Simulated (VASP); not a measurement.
```
W
1.0
     2.85459    0.00000    0.00000
     0.00000    2.85459    0.00000
     0.00000    0.00000   19.44383
W
3
Cartesian
  1.4273 1.4273 4.0000
  0.0000 0.0000 5.9714
  1.4273 1.4273 7.9438
```

These are results of Kohn-Sham DFT of a periodic cell, PBE, VASP PAW PBE potentials, recommended in VASP, not measurements.

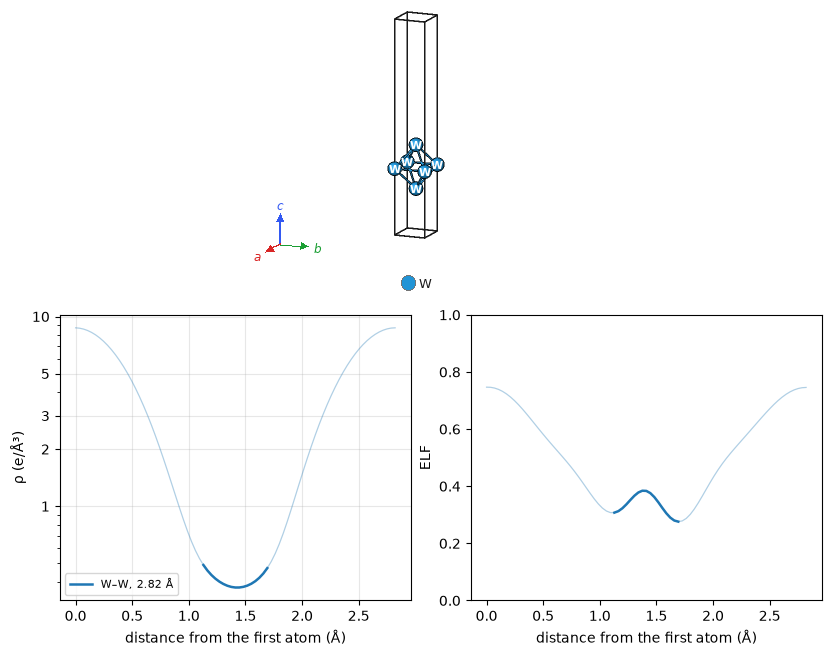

W (slab). Valence electron density and ELF along straight lines between neighbouring atoms. Thin, pale parts lie inside the atomic spheres. The structure is drawn too.

In a PAW calculation such maps are meaningful between the atoms, not at the nuclei.

Question: What can be read from the curves?

Answer: W–W (2.82 Å): the density is about 0.37 e/Å³ at the midpoint; the ELF is about 0.40 at the midpoint.

Cost: the PBE single point behind this (3 atoms in its input) needed 2.1 min on one MPI rank of Intel Xeon Platinum 8559C (Emerald Rapids). Launch command: `mpirun -np 1 vasp_std > vasp.out`. The host was shared, so the time is rough.
